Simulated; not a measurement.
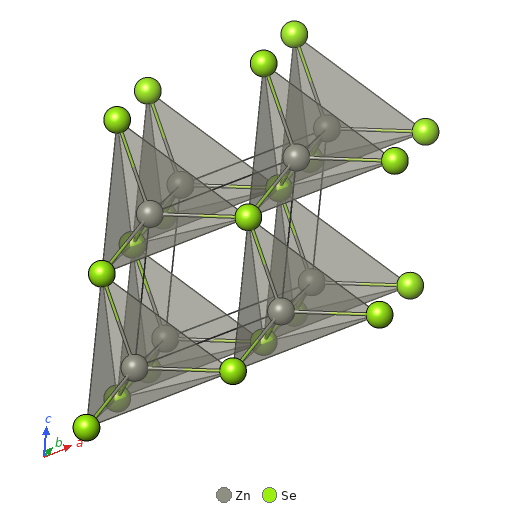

System: substitution (removed Zn, added Cd) in ZnSe. The picture shows the cell.

The given structure:
```
CELL_PARAMETERS angstrom
0.00000 2.86590 2.86590
2.86590 0.00000 2.86590
2.86590 2.86590 0.00000
ATOMIC_POSITIONS crystal
Zn 0.00000 0.00000 0.00000
Se 0.75000 0.75000 0.75000
```

Calculation: charge states of a point defect in a periodic supercell, each relaxed, energies over the elements' standard states with the Fermi level at the host's valence band top, point-charge and potential alignment terms added, no band filling term, levels over that top; plane waves with PAW datasets; energies extrapolated to zero smearing. Level: PBE, allowed.

| setting | value |
| --- | --- |
| host atoms in supercell | 32 |
| wave cutoff | 420 eV |
| k mesh | 2×2×2 |
| occupations | Gaussian |
| smearing width | 0.01 eV |
| k shift | (0.5, 0.5, 0.5) (mesh steps) |
| start displacement | 0.05 Å |
| defect kind | substitution |
| removed element | Zn |
| added element | Cd |
| defect place | (0, 0, 0) (fraction of the host cell vector) |
| host gap | 1.155 eV |
| static dielectric xx yy zz | (10.79, 10.79, 10.79) |

Describe the result: the formation energy of each charge state against the Fermi level.

Of the charges run, 0 is the lowest at every Fermi level in the gap, so no transition level between them lies inside it. Of the charges run, the lowest is 0 at the valence band top, 0 at mid-gap and 0 at the conduction band bottom, 1.16 eV higher. With the Fermi level at mid-gap the formation energy is 0.3 eV against the elements' standard states.

```
charge  formation energy with the Fermi level at the valence band top (eV)
    +1                                                                0.76
     0                                                                0.29
    -1                                                                3.03
```

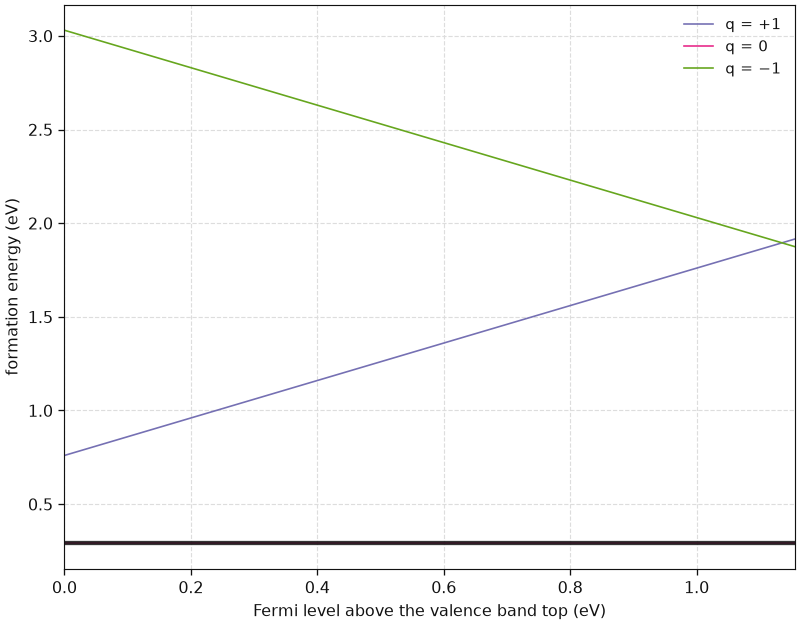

The thick line follows the lowest charge state; the axis spans the host's computed gap.

Keep in mind: charged cell in a neutralising background; coarse k mesh; fractional moment from partly filled bands; narrow smearing for a metal; potential alignment in doubt; random start near the defect, other minima possible; small supercell.

Wall-clock times with 32 atoms in the input: PBE single point, 12 s on 4 threads of Intel Xeon Platinum 8488C (Sapphire Rapids); PBE relaxation (3 runs), 3 to 7.3 min each on 4 threads of Arm Neoverse V2. Launch command: `dft run input.yaml --threads 4 --pin off --max-ram 10240MiB --backend cpu --events-out ev --progress --plain --runs-dir out`. This isn't a like-for-like benchmark. The machines were shared, and the program was a development build.
